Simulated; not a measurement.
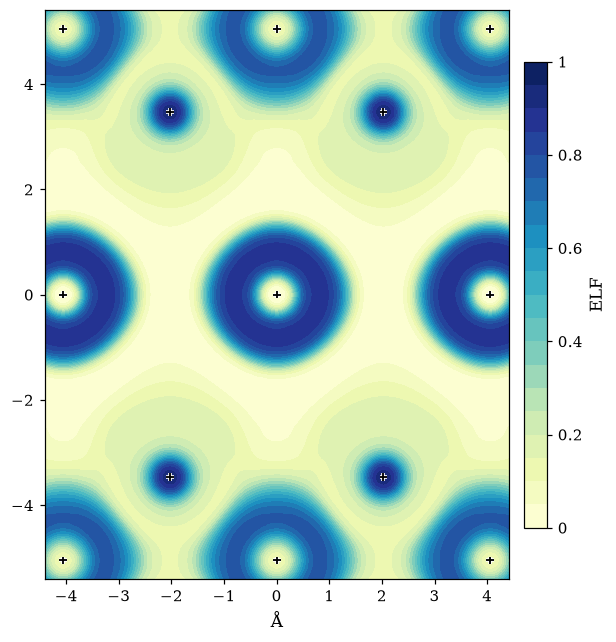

The ELF on a plane through atoms (crosses mark nuclei in the plane).

Computed with DFT PBE, scalar-relativistic, plane waves, PAW.

Candidates:
A. RbCu4Se3, a = 4.06 Å, b = 4.06 Å, c = 10.10 Å, α = 90.00°, β = 90.00°, γ = 90.00°. Space group P4/mmm; a cell that goes back to a database of computed crystals (as listed there, or changed since), not necessarily the ambient phase; started from the database_123 prototype, which need not be the ambient phase; computed without spin polarisation.
B. WO3, a = 3.83 Å, b = 3.83 Å, c = 3.83 Å, α = 90.00°, β = 90.00°, γ = 90.00°. Space group Pm-3m; a cell that goes back to a database of computed crystals (as listed there, or changed since), not necessarily the ambient phase.

Which candidate gave the map?

Candidate A: RbCu4Se3 on the (010) plane of the conventional cell, which holds Rb, Cu and Se. Cu–Se (2.57 Å): the ELF is about 0.40 at the midpoint.

Run times: of two timed runs behind this (PBE cell relaxation; inputs of 4 to 8 atoms), the shorter needed 14 s of wall time and the longer 4.5 min, on one thread of Arm Neoverse V2. The hosts were shared with other jobs. The program was a development build.
